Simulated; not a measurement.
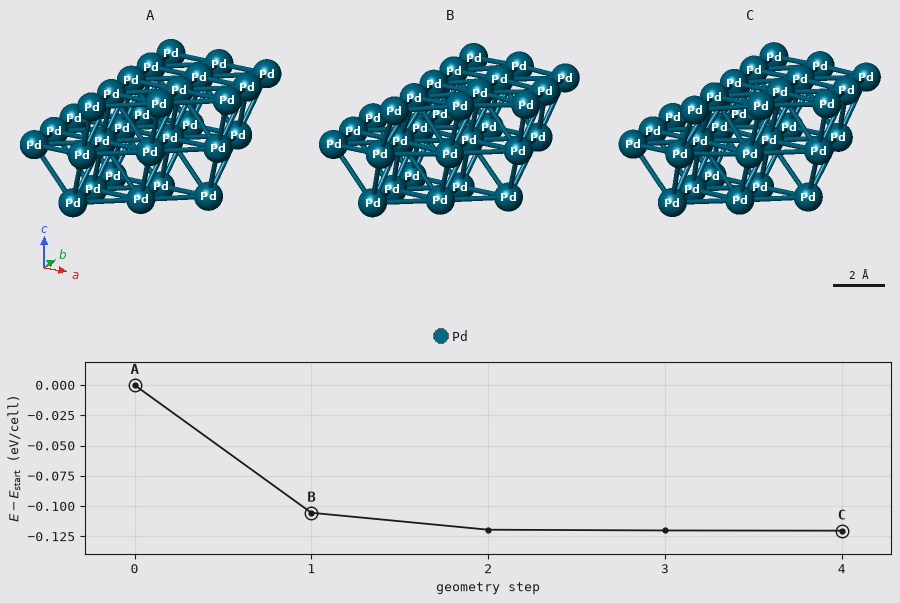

Frames of a constrained relaxation of a slab of composition Pd (cut from the Fm-3m phase), marked on the history of the run. Style: ball-and-stick. Shown: the atoms within 5.8 Å of the atom that moves most (axes of the 1 × 3 repeat of the cell, outlined in the plane, without the vacuum (origin shifted)), slightly off an axis.

Case: stripe over 3 of 6 cells, two steps. 12 atoms are held fixed.

All numbers below come from an electronic-structure code, DFT PBE, scalar-relativistic, plane waves, PAW. Settings: plane-wave cutoff 420 eV; k-point mesh 2 × 12 × 1; occupations gaussian; smearing width 0.1 eV; no spin polarisation; dipole correction; atoms relaxed in a fixed cell; force threshold 0.02 eV/Å; at most 45 steps.

> Describe the path.

A Pd atom moves most: 0.18 Å at 44° to the normal (−c side). The lattice vectors keep their values. Near-neighbour distances that change, for instance: Pd–Pd 2.788 → 2.680 Å, Pd–Pd 2.788 → 2.875 Å, Pd–Pd 2.788 → 2.723 Å, Pd–Pd 2.788 → 2.828 Å. After 4 geometry steps the energy has fallen by 0.120 eV per cell of the calculation. Largest force component left free by the constraints: 0.41 eV/Å at the start, 0.0054 eV/Å at the end. The run took 6.6 min on 4 threads of Intel(R) Xeon(R) 6975P-C (Granite Rapids) (shared host), peak memory 5.1 GiB. From step 0 to 1: Pd atoms move most (0.19 Å), energy −0.105 eV per cell of the calculation. From step 1 to 4: a Pd atom moves most (0.06 Å), energy −14.8 meV per cell of the calculation.
